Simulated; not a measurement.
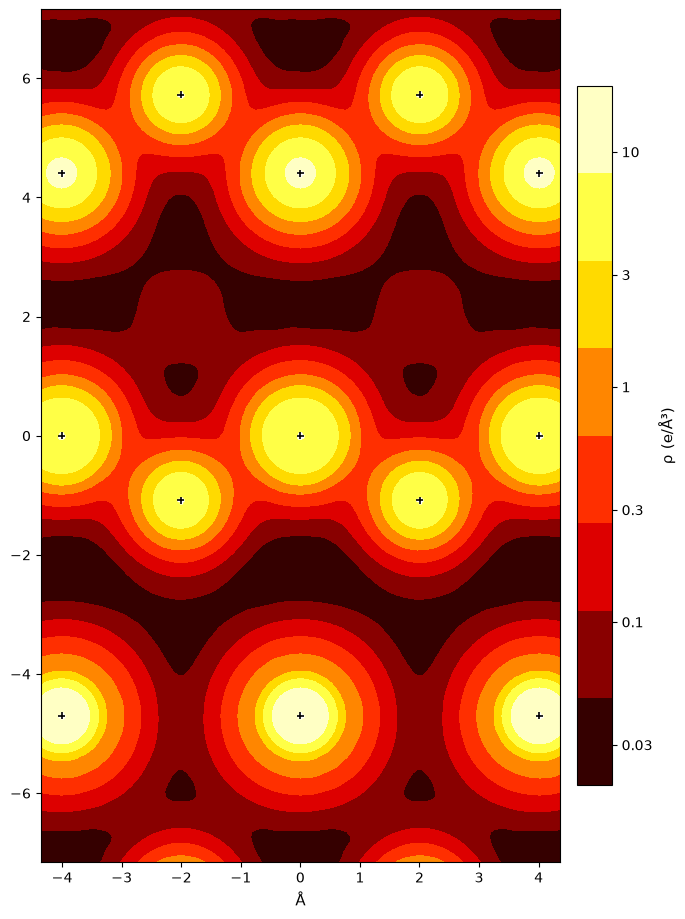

The valence electron density on a plane through atoms (crosses mark nuclei in the plane).

Method: DFT PBEsol, scalar-relativistic, plane waves, PAW.

Candidates:
A. BiPbIO2, a = 4.01 Å, b = 4.01 Å, c = 13.62 Å, α = 90.00°, β = 90.00°, γ = 90.00°. Space group I4mm; a structure from a database of computed crystals, not necessarily the ambient phase.
B. B2O3, a = 8.02 Å, b = 4.82 Å, c = 4.25 Å, α = 90.00°, β = 90.00°, γ = 90.00°. Space group Cmc2₁; a structure from a database of computed crystals, not necessarily the ambient phase; changed on purpose from its base cell (volume × 1.10, shape and atoms relaxed); computed pressure about −15 GPa in this cell.

> Which system is this?

Candidate A: BiPbIO2 on the (100) plane of the conventional cell, which holds Bi, Pb, I and O. Bi–O (2.28 Å): ρ is about 0.53 e/Å³ halfway. Pb–O (2.40 Å): ρ at the midpoint is about 0.4 e/Å³.

Of two timed runs behind this (inputs of 5 to 10 atoms), the shorter took 75 s of wall time and the longer 80 s, on 4 threads of Intel Xeon Platinum 8488C (Sapphire Rapids) or Intel Xeon at 2.5 GHz (Skylake/Cascade Lake). The hosts were shared, and the program was a development build.
